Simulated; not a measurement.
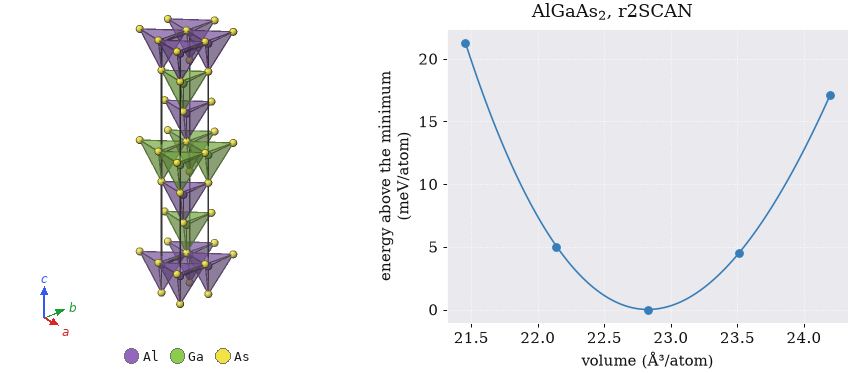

The figure shows the energy above the minimum against volume for AlGaAs₂, space group R3m (No. 160). The conventional cell is drawn beside the plot.

The given structure:
```xyz
4
Lattice="2.0059 1.1581 6.5503 -2.0059 1.1581 6.5503 0.0000 -2.3162 6.5503" Properties=species:S:1:pos:R:3 pbc="T T T"
Al    0.0000    0.0000   19.6449
Ga    0.0000    0.0000    9.8295
As    0.0000    0.0000    2.4536
As    0.0000    0.0000   12.2862
```

Computed with an electronic-structure code: third-order Birch-Murnaghan fit to density functional energies at scaled volumes of the given relaxed cell, shape and atoms relaxed at each volume; energies count from the fitted minimum; plane waves with PAW datasets, Γ-centred k mesh. Level: r2SCAN, no spin polarisation.

wave cutoff 500 eV; k mesh 12×12×12; occupations Gaussian; smearing width 0.02 eV.

From this curve and the settings, what does the calculation give for the pressure and gap on the k mesh at the same points?

The pressure falls from 5.26 GPa at volume 21.455 Å³/atom to −3.79 GPa at 24.194 Å³/atom, and changes sign near 22.82 Å³/atom. The gap on the k mesh stays open and runs from 1.647 eV at volume 21.455 Å³/atom to 0.977 eV at 24.194 Å³/atom.

| volume (Å³/atom) | pressure (GPa) | gap on the k mesh (eV) |
| --- | --- | --- |
| 21.455 | 5.26 | 1.647 |
| 22.140 | 2.42 | 1.525 |
| 22.825 | 0.00 | 1.340 |
| 23.510 | −2.05 | 1.157 |
| 24.194 | −3.79 | 0.977 |

Wall-clock times with 4 atoms in the input, where recorded: r2SCAN fixed-volume relaxation (4 runs), 75 s to 2.2 min each; r2SCAN cell relaxation, 2.3 min. They ran on one thread of Intel Xeon 6975P-C (Granite Rapids). The times give a sense of scale, and aren't a controlled comparison. The hosts were shared with other jobs. The program was a development build.
